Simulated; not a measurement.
# Mending a single-point calculation on Mo

System: Mo (1 atom in the cell).
Method of run A: DFT, PBEsol, plane waves, PAW, no spin polarisation.

The structure derives from an entry of the Crystallography Open Database. Some settings of this run were made unusual or wrong on purpose. Text and figures count atoms from 1; the logs count them from 0 in places.

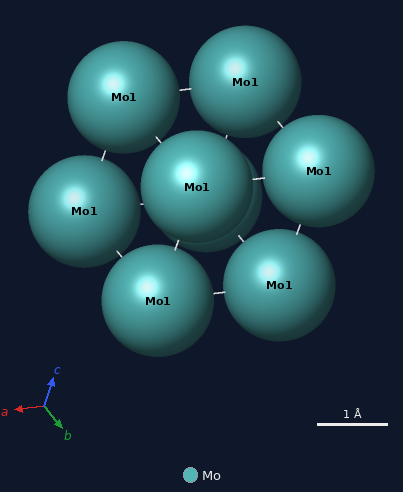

**Figure 1.** The structure as given in the input (spheres-only view of the cell of the calculation, seen at an oblique angle; atoms are numbered from 1 in the order of the input). An atom can appear more than once, as a periodic image.

**Input, run A**
```yaml
crystal:
  lattice:
    - [-1.06787596, 1.06787596, 1.04049453]
    - [1.06787596, -1.06787596, 1.04049453]
    - [1.06787596, 1.06787596, -1.04049453]
  atoms:
    - { symbol: Mo, position: [0.0, 0.0, 0.0] }
basis:
  ecutwfc: 420
kpoints:
  mp_grid: { grid: [26, 26, 26] }
hamiltonian:
  xc: pbesol
scf:
  occupations: { method: gaussian, width: 0.15 }
  max_iter: 50
output:
  forces: true
  eigenvalues: true
  stress: true
```

Launched with:
```bash
dft run input.yaml --threads 2 --pin off --max-ram 5120MiB --backend cpu --events-out ev --progress --plain --runs-dir out
```

Hardware: 2 threads of Arm Neoverse V1, 24 GiB of memory available, shared host.

**Output, shortened to warnings, some set-up lines, iterations and results (run A)**
```
Basis set: ecut = 420 eV, 87 PW (Γ), exchange–correlation on 30×30×30 points (8 copies of the dense FFT grid, shifted against one another)
Symmetry: 16 space group operations
k-points: 1330 of 17576
Initial density: superposition of atomic densities (neutral atoms: chi_scale 0, normalization atom), corrected by the library's trained network
[...]
SCF iter   1: F=—  HF=-4865.799303 eV  |F-HF|=—  |Δ(HF+E_count)|=         —  Δρ=1.17e0  dr2=2.00e1  ethr=1.77e-3  ⟨swp⟩=4.9  Hψ=83912  notcnv=0
SCF iter   2: F=—  HF=-4858.613890 eV  |F-HF|=—  |Δ(HF+E_count)|=    7.19e0  Δρ=4.51e-1  dr2=2.09e0  ethr=1.77e-3  ⟨swp⟩=3.5  Hψ=50213  notcnv=0  defer=322
SCF iter   3: F=—  HF=-4858.527732 eV  |F-HF|=—  |Δ(HF+E_count)|=   8.62e-2  Δρ=7.74e-2  dr2=4.79e-2  ethr=1.77e-3  ⟨swp⟩=3.0  Hψ=33500  notcnv=0  defer=322
SCF iter   4: F=—  HF=-4858.585483 eV  |F-HF|=—  |Δ(HF+E_count)|=   5.78e-2  Δρ=4.38e-3  dr2=2.38e-4  ethr=3.42e-4  ⟨swp⟩=2.0  Hψ=25962  notcnv=0  defer=321
SCF iter   5: F=—  HF=-4858.585580 eV  |F-HF|=—  |Δ(HF+E_count)|=   9.72e-5  Δρ=2.51e-4  dr2=8.58e-7  ethr=1.70e-6  ⟨swp⟩=2.0  Hψ=22261  notcnv=0  defer=321
SCF iter   6: F=—  HF=-4858.585579 eV  |F-HF|=—  |Δ(HF+E_count)|=   4.87e-7  Δρ=2.10e-5  dr2=5.68e-9  ethr=7.14e-10  ⟨swp⟩=7.3  Hψ=87687  notcnv=0
SCF iter   7: F=-4858.585579 eV  HF=-4858.585579 eV  |F-HF|=2.55e-11  |Δ(HF+E_count)|=   1.87e-9  Δρ=2.26e-6  dr2=6.13e-11  ethr=4.05e-11  ⟨swp⟩=1.3  Hψ=44087  notcnv=0
SCF 1 converged in 7 iterations: F = -4858.585579 eV  dr2 = 6.13e-11
SCF converged after 7 iterations
Free energy (F): -4858.585579 eV
Harris-Foulkes:  -4858.585579 eV  (|F-HF|=2.55e-11)
Internal energy: -4858.581401 eV  (E = F + TS)
E sigma→0 (E₀):  -4858.583490 eV
Entropy (-TS):   -0.004179 eV (-4.179 meV/atom)
Fermi energy:    72.861061 eV
--- Per-component energies (eV) ---
  E_band       = 568.540040
  E_kinetic    = 564.520229
  E_local      = 119.834588  (includes V_loc(G=0)·N_el)
  E_nonlocal   = 194.033013
  E_hartree    = 66.367357
  E_xc         = -206.673152
  E_vxc        = -260.698422  (∫ρ·V_xc dr)
  E_paw        = -3171.428937  (= ΣΔE_a)
  E_vpaw       = -181.884103  (= ΣTr[D̂ρ^β])
  E_aug_tail   = 0.000062  (compensation charges beyond the density's cutoff)
  E_ewald      = -2425.443860
  E_core_change = 0.209299  (= ΣΔE_core)
  E_smearing   = -0.004179  (= −TS)
  E_closure    = -0.000000  (closes the sum)
  Σ components = -4858.585579   (vs F -4858.585579, Δ=0.00e0)
--- Forces (eV/Å), atoms counted from 1 ---
  atom   1  Mo    -0.00000000     0.00000000     0.00000000
  max |Σ_I F_I| component: 2.47e-32 eV/Å
--- Stress (GPa, compression-positive) ---
     3159.864616      -0.000000      -0.000000
       -0.000000    3159.864616       0.000000
        0.000000      -0.000000    3165.084811
  P = ⅓ Tr σ = 3161.6047 GPa (31616.047 kbar)
```

Question: Diagnose this run and give a change of the input that cures it.

Answer: This input holds a deliberate fault: a lattice far too small (`crystal.lattice`). The atoms are squeezed together and the pressure is enormous. The run converged all the same; its numbers are those of the faulty input and shouldn't be used.

A run of the same system that converges differs from this input as follows (lines with − go, lines with + come):
```diff
-    - [-1.06787596, 1.06787596, 1.04049453]
-    - [1.06787596, -1.06787596, 1.04049453]
-    - [1.06787596, 1.06787596, -1.04049453]
+    - [-1.4864207557, 1.4864207557, 1.4864207557]
+    - [1.4864207557, -1.4864207557, 1.4864207557]
+    - [1.4864207557, 1.4864207557, -1.4864207557]
-  max_iter: 50
```

**Output, shortened to warnings, some set-up lines, iterations and results (run B)**
```
Basis set: ecut = 420 eV, 249 PW (Γ), exchange–correlation on 36×36×36 points (8 copies of the dense FFT grid, shifted against one another)
Symmetry: 48 space group operations
k-points: 511 of 17576
Initial density: superposition of atomic densities (neutral atoms: chi_scale 0, normalization atom), corrected by the library's trained network
[...]
SCF iter   1: F=—  HF=-4897.120180 eV  |F-HF|=—  |Δ(HF+E_count)|=         —  Δρ=7.73e-3  dr2=3.41e-3  ethr=1.77e-3  ⟨swp⟩=5.0  Hψ=32131  notcnv=0
SCF iter   2: F=—  HF=-4897.119380 eV  |F-HF|=—  |Δ(HF+E_count)|=   8.00e-4  Δρ=3.29e-3  dr2=3.17e-4  ethr=2.43e-5  ⟨swp⟩=2.2  Hψ=11613  notcnv=0
SCF iter   3: F=—  HF=-4897.119404 eV  |F-HF|=—  |Δ(HF+E_count)|=   2.35e-5  Δρ=9.53e-4  dr2=2.51e-5  ethr=2.26e-6  ⟨swp⟩=1.0  Hψ=5578  notcnv=0
SCF iter   4: F=—  HF=-4897.119411 eV  |F-HF|=—  |Δ(HF+E_count)|=   6.58e-6  Δρ=4.99e-5  dr2=9.87e-8  ethr=1.79e-7  ⟨swp⟩=1.0  Hψ=5615  notcnv=0
SCF iter   5: F=-4897.119411 eV  HF=-4897.119411 eV  |F-HF|=4.24e-10  |Δ(HF+E_count)|=   7.28e-8  Δρ=3.49e-6  dr2=7.68e-10  ethr=7.05e-10  ⟨swp⟩=2.3  Hψ=7776  notcnv=0
SCF iter   6: F=-4897.119411 eV  HF=-4897.119411 eV  |F-HF|=1.82e-12  |Δ(HF+E_count)|=  9.82e-11  Δρ=5.61e-7  dr2=7.38e-12  ethr=5.49e-12  ⟨swp⟩=1.8  Hψ=17326  notcnv=0
SCF 1 converged in 6 iterations: F = -4897.119411 eV  dr2 = 7.38e-12
SCF converged after 6 iterations
Free energy (F): -4897.119411 eV
Harris-Foulkes:  -4897.119411 eV  (|F-HF|=1.82e-12)
Internal energy: -4897.113585 eV  (E = F + TS)
E sigma→0 (E₀):  -4897.116498 eV
Entropy (-TS):   -0.005826 eV (-5.826 meV/atom)
Fermi energy:    25.617798 eV
--- Per-component energies (eV) ---
  E_band       = 5.153333
  E_kinetic    = 449.908908
  E_local      = -659.448547  (includes V_loc(G=0)·N_el)
  E_nonlocal   = 146.159083
  E_hartree    = 223.778558
  E_xc         = -185.352948
  E_vxc        = -232.395879  (∫ρ·V_xc dr)
  E_paw        = -3144.876015  (= ΣΔE_a)
  E_vpaw       = -146.627382  (= ΣTr[D̂ρ^β])
  E_aug_tail   = 0.000036  (compensation charges beyond the density's cutoff)
  E_ewald      = -1727.491959
  E_core_change = 0.209299  (= ΣΔE_core)
  E_smearing   = -0.005826  (= −TS)
  E_closure    = -0.000000  (closes the sum)
  Σ components = -4897.119411   (vs F -4897.119411, Δ=0.00e0)
--- Forces (eV/Å), atoms counted from 1 ---
  atom   1  Mo     0.00000000    -0.00000000     0.00000000
  max |Σ_I F_I| component: 1.31e-31 eV/Å
--- Stress (GPa, compression-positive) ---
       58.999764      -0.000000       0.000000
       -0.000000      58.999764       0.000000
        0.000000       0.000000      58.999764
  P = ⅓ Tr σ = 58.9998 GPa (589.998 kbar)
```

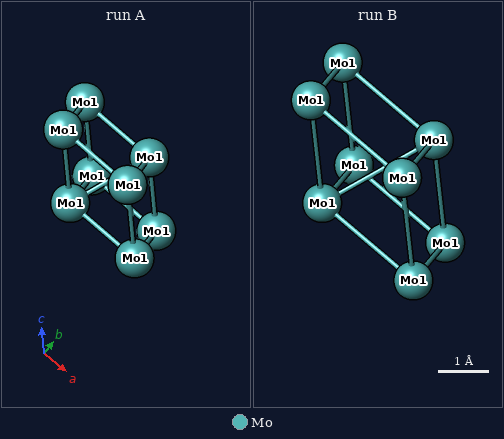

**Figure 2.** The two input geometries at one scale (ball-and-stick view of the cell of the calculation, seen slightly off an axis). No atom moves by more than 0.005 Å relative to the cell. The drawn cell changes as follows: a = b = c 1.834 → 2.575 Å (+40.4 %), α 108.8° → 109.5°, β 108.8° → 109.5°, γ 110.9° → 109.5°; the volume changes by +176.8 %. Among the contacts that change: Mo1–Mo1 1.834 → 2.575 Å.

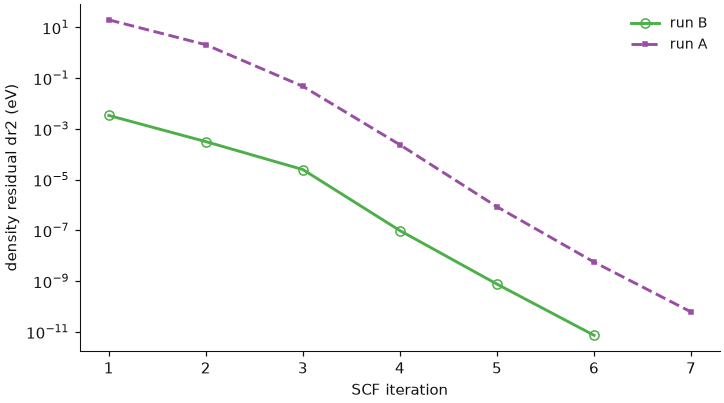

**Figure 3.** Convergence of the two runs: density residual dr2 against the SCF iteration. Run B takes 6 iterations in all, and run A takes 7.

**The two runs side by side**

```tsv
quantity	run A	run B
outcome	converged	converged
free energy per atom (eV)	−4858.5856	−4897.1194
energy per atom, smearing taken to zero (eV)	−4858.5835	−4897.1165
gap on the mesh (eV)	0.00	0.00
pressure (GPa)	3161.60	59.00
volume per atom (Å³)	4.75	13.14
largest force (eV/Å)	0.000	0.000
SCF iterations	7	6
irreducible k-points	1330	511
plane waves at Γ	87	249
wall time (shared host)	4.9 s	2.5 s
```

With the same functional and potentials, run B lies 38533.8 meV per atom lower. The pressure goes from 3161.60 to 59.00 GPa. The volume per atom goes from 4.75 to 13.14 Å³. The SCF takes 6 iterations against 7. The irreducible k-points go from 1330 to 511. The plane waves at Γ go from 87 to 249. On the same kind of shared host run B took about 0.52 times as long.

Notes on run B: The cell is under a pressure of 59 GPa at this level, so it is not at its volume of zero pressure.
